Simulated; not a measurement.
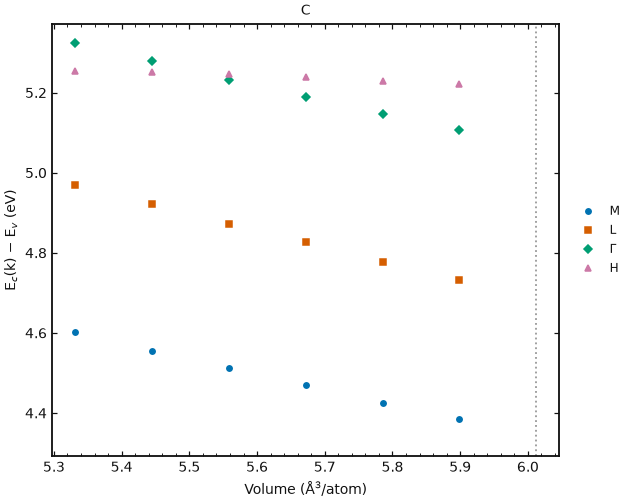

Lowest conduction level at each named k point, counted from the valence-band top at Γ. One run is left out (dotted line).

System: C, space group P6_3/mmc, 8 atoms in the cell. The cell is scaled at fixed shape and fractional positions. At 5.67 Å³/atom, a = 2.522 Å, c = 8.237 Å (hexagonal axes). PBE, built-in PAW, no spin polarisation, no spin-orbit coupling, 12×12×4 k mesh, 420 eV cutoff, Fermi-Dirac smearing of 0.05 eV.

```csv
volume,M (eV),L (eV),Γ (eV),H (eV)
5.33 Å³/atom,4.60,4.97,5.32,5.26
5.45 Å³/atom,4.56,4.92,5.28,5.25
5.56 Å³/atom,4.51,4.87,5.23,5.25
5.67 Å³/atom,4.47,4.83,5.19,5.24
5.79 Å³/atom,4.42,4.78,5.15,5.23
5.90 Å³/atom,4.38,4.73,5.11,5.22
```

What does the missing run, at 6.01 Å³/atom, give?

Answer. Fits through the other points against the logarithm of the volume give 4.34 eV at M, 4.69 eV at L, 5.07 eV at Γ and 5.22 eV at H (straight lines). The run itself gives 4.34, 4.68, 5.07 and 5.21 eV, within 0.01 eV of the estimates.

Which of these conduction levels is lowest, and does that change?

Answer. The lowest is the one at M, over the whole range.

What are the deformation potentials dE/d ln V?

Answer. Straight lines against ln V have slopes of −2.2 eV at M, −2.4 eV at L, −2.1 eV at Γ and −0.4 eV at H.

The smallest gap over all k points computed is 4.57, 4.52, 4.47, 4.42, 4.37, 4.33 and 4.28 eV in turn; it lies up to 0.06 eV under the lowest value plotted. LDA, GGA and most meta-GGA functionals understate gaps. This is a hexagonal form of diamond, not graphite.

Timing: 7 timed runs behind this (PBE single point; inputs of 8 atoms) took 0.93 to 1.9 s of wall time each (median 1.4 s), on 4 threads of AMD EPYC 7R43 (Zen 3). Launch command: `dft run input.yaml --threads 4 --pin off --max-ram 11264MiB --backend cpu --events-out ev --progress --plain --runs-dir out`. The hosts were shared with other jobs. The program was a development build.
